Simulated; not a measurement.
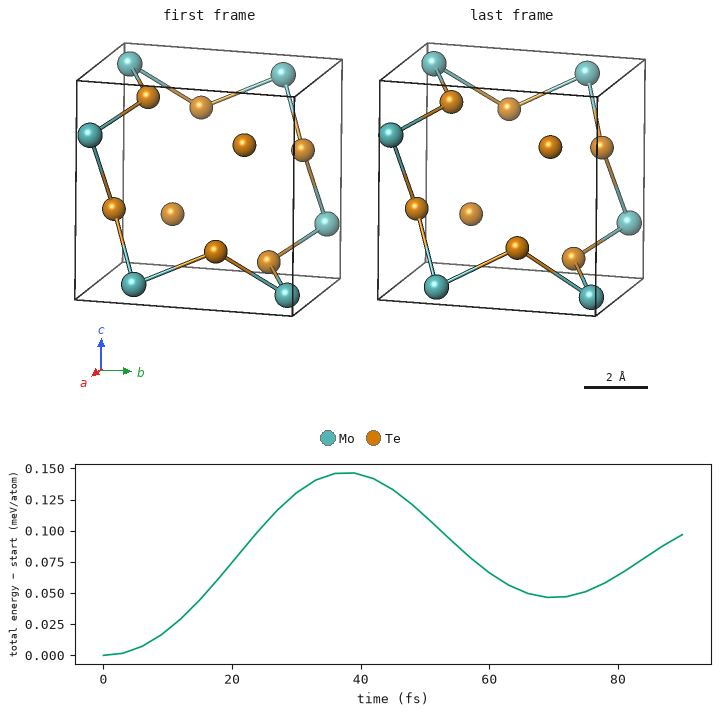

First-principles dynamics of a 14-atom cell of Te4Mo3 (set up in R-3), 90 fs long. Style: ball-and-stick. Shown: the simulation cell, slightly off an axis. Bonds to atoms that aren't drawn are left out.

Level of theory: DFT, PAW plane waves, PBE. Set-up: plane-wave cutoff 420 eV; k-point mesh 2 × 2 × 2; Fermi-Dirac smearing 0.05 eV; constant energy (NVE); velocities drawn for 600 K; time step 3 fs.

Check the integration.

Answer. The total energy stays between 0 and 0.15 meV per atom of its start. A straight-line fit has a slope that amounts to +0.032 meV per atom over 90 fs (under 0.1 % of the mean kinetic energy), and the ripple about it is 0.3 % of the kinetic energy's fluctuation. With a drift under 2 % and a ripple under 7 %, the integration is accurate. The mean temperature in the second half is 239 K (standard deviation 37 K). The potential energy still changes at the end, so equilibrium isn't shown. The potential energy in the second half lies on average 43.4 meV per atom above the first frame.

The run took roughly 7 core-minutes on a shared host.
